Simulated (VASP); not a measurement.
**Energy of Si along an even scaling of the cell**

System: Si (4 atoms in the cell).
Method: Kohn-Sham DFT of a periodic cell, PBE, VASP PAW PBE potentials, recommended, no spin polarisation (VASP 6.6.1).

The 7 runs differ only in the geometry, by an even scaling of the cell at fixed fractional positions. The structure derives from a Materials Project entry.

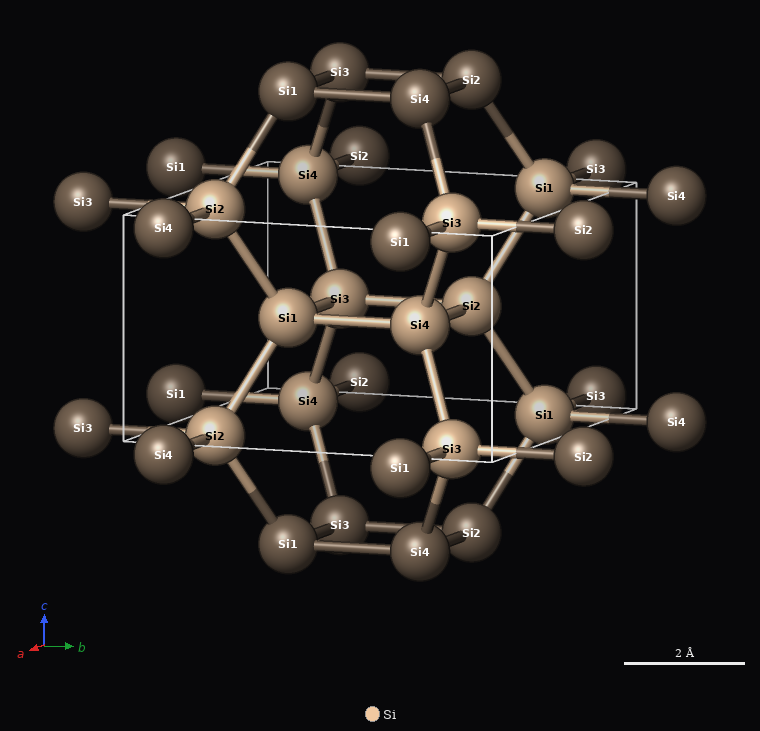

Figure 1. The structure of run 4 (ball-and-stick view of the cell 2 times as large as that of the calculation, set on its symmetry axes, seen slightly off an axis; neighbours outside the cell are drawn fainter; atoms are numbered from 1 in the order of the input).

### INCAR of run 4
```
PREC = Accurate
ENCUT = 520
EDIFF = 1E-7
ISMEAR = -1
SIGMA = 0.05
LREAL = False
LASPH = True
NELM = 60
ALGO = Normal
ISIF = 2
LWAVE = False
LCHARG = False
GGA = PE
NBANDS = 16
```

### KPOINTS of run 4
```
Automatic mesh
0
Gamma
  8 8 8
```

### POSCAR of run 4
```
Si
1.0
   -3.3254442900      3.3254442900      1.9223856600
    3.3254442900     -3.3254442900      1.9223856600
    3.3254442900      3.3254442900     -1.9223856600
Si
4
Direct
    0.8211989400      0.1788010600      0.0000000000
    0.1788010600      0.8211989400      0.0000000000
    0.8211989400      0.8211989400      0.6423978800
    0.1788010600      0.1788010600      0.3576021200
```

Command:
```bash
cat potpaw_PBE.64/Si/POTCAR > POTCAR
mpirun -np 1 vasp_std > vasp.out
```

Run 6 has the same physical settings and fractional positions; its lattice vectors (Å) are:
```
  -3.369205    3.369205    1.947683
   3.369205   -3.369205    1.947683
   3.369205    3.369205   -1.947683
```

### Results, with one run withheld

```csv
run,volume per atom (Å³),"free energy per atom, from the lowest run given (meV)",pressure (GPa),gap on the mesh (eV)
1,19.983,34.86,7.46,0.12
2,20.409,18.11,5.19,0.20
3,20.834,7.08,3.14,0.26
4,21.259,1.21,1.30,0.26
5,21.684,0.00,−0.37,0.26
6,22.109,?,?,?
7,22.534,9.74,−3.22,0.26
```

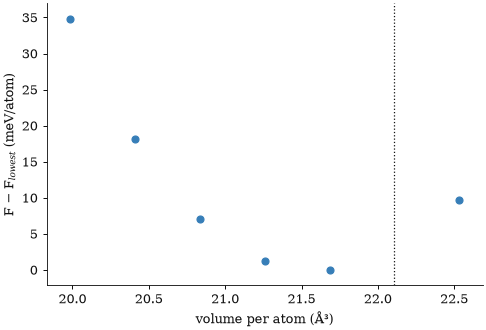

Figure 2. Free energy per atom of the runs given; the dotted line marks run 6.

Estimate the energy of run 6 from the others.

A cubic polynomial in V^(−2/3) (the Birch–Murnaghan form), fitted to the 6 runs given, misses them by at most 0.01 meV per atom. With x = V^(−2/3) − 0.13100 Å⁻², it reads F = 2.9569 + 3035.8 x + 7.5134e+05 x² + 4.1042e+05 x³ (meV per atom). At run 6 it gives 2.97 meV per atom, and the run itself gives 2.98. The slope of the fit gives a pressure −dF/dV of −1.86 GPa there, and the run prints −1.87 GPa. The fit has its minimum at 21.589 Å³ per atom, where V d²F/dV² gives 82.2 GPa. Cell shape and fractional positions are held, so this is the stiffness under even scaling; the relaxed bulk modulus wasn't computed. The gap on the mesh lies between 0.12 eV (run 1) and 0.26 eV (run 6); run 6 has 0.26 eV. These are gaps of this functional on this mesh, which can miss the band edges; they aren't the measured gap.

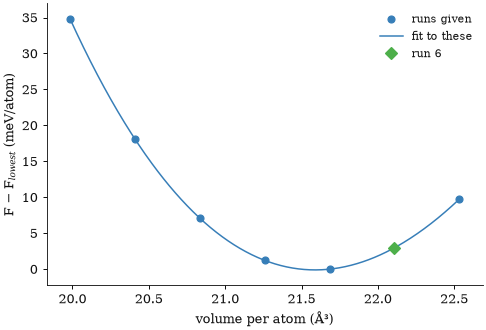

Figure 3. The fit and the withheld run.

### OSZICAR and lines of OUTCAR (run 6)
```
N       E                     dE             d eps       ncg     rms          rms(c)
DAV:   1     0.256309242191E+02    0.25631E+02   -0.58054E+03  1888   0.808E+02
DAV:   2    -0.197640611907E+02   -0.45395E+02   -0.40878E+02  2592   0.116E+02
DAV:   3    -0.216378468963E+02   -0.18738E+01   -0.18577E+01  2632   0.223E+01
DAV:   4    -0.216623090496E+02   -0.24462E-01   -0.24457E-01  2336   0.328E+00
DAV:   5    -0.216628159701E+02   -0.50692E-03   -0.50691E-03  2632   0.449E-01    0.648E+00
DAV:   6    -0.213938414289E+02    0.26897E+00   -0.12754E-01  2152   0.171E+00    0.392E+00
DAV:   7    -0.212774184523E+02    0.11642E+00   -0.23720E-01  2312   0.235E+00    0.312E-01
DAV:   8    -0.212806315938E+02   -0.32131E-02   -0.23985E-02  2208   0.821E-01    0.163E-01
DAV:   9    -0.212815850643E+02   -0.95347E-03   -0.17205E-03  2536   0.231E-01    0.938E-02
DAV:  10    -0.212818126663E+02   -0.22760E-03   -0.31639E-04  2280   0.895E-02    0.359E-02
DAV:  11    -0.212818563552E+02   -0.43689E-04   -0.59971E-05  2528   0.418E-02    0.807E-03
DAV:  12    -0.212818587352E+02   -0.23801E-05   -0.29672E-06  2392   0.950E-03    0.245E-03
DAV:  13    -0.212818589021E+02   -0.16684E-06   -0.79138E-07  2400   0.463E-03    0.798E-04
DAV:  14    -0.212818589676E+02   -0.65524E-07   -0.54006E-08  2008   0.138E-03
   1 F= -.21281859E+02 E0= -.21281741E+02  d E =-.235922E-03
[... from OUTCAR:]
  free energy    TOTEN  =       -21.28185897 eV
  energy without entropy =      -21.28162305  energy(sigma->0) =      -21.28174101
 E-fermi :   5.1995     XC(G=0):  -8.9319     alpha+bet :-10.8482
  free  energy   TOTEN  =       -21.2818589676 eV
  energy  without entropy=      -21.2816230459  energy(sigma->0) =      -21.28174101
```

Wall times with 4 atoms in the input: PBE equation of state (6 runs), 34 to 43 s each; PBE single point, 41 s. They ran on one MPI rank of Intel Xeon 6975P-C (Granite Rapids). This isn't a like-for-like benchmark. The hosts were shared, so the times are rough.
